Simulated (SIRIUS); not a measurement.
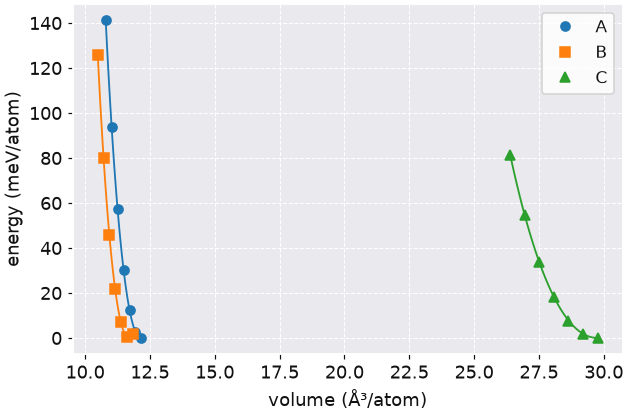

The picture above shows the energy against volume, with one curve for each compound, for HfN, LuSb and NbC (all in space group Fm-3m (No. 225)). The labels are replaced by letters.

How it was computed, with SIRIUS 7.12.0: all-electron LAPW DFT, no spin polarisation; energies at scaled volumes of the given cell, shape and fractions fixed, counted from the fit's minimum, third-order Birch-Murnaghan fit. Level: BLYP.

| setting | value |
| --- | --- |
| occupations | Fermi–Dirac |
| smearing width | 0.05 eV |
| potentials | all electron FP LAPW |

**Which letter stands for which compound?**

A: HfN; B: NbC; C: LuSb.

Keep in mind: the fit and the printed pressures may not fully agree, or the minimum may lie near the end of the range (HfN, LuSb).

Run times: 3 timed runs behind this (BLYP equation of state; inputs of 2 atoms) took 6.4 to 16 min of wall time each, on one thread of Arm Neoverse N1 or Arm Neoverse V2. The hosts were shared, so the times are rough.
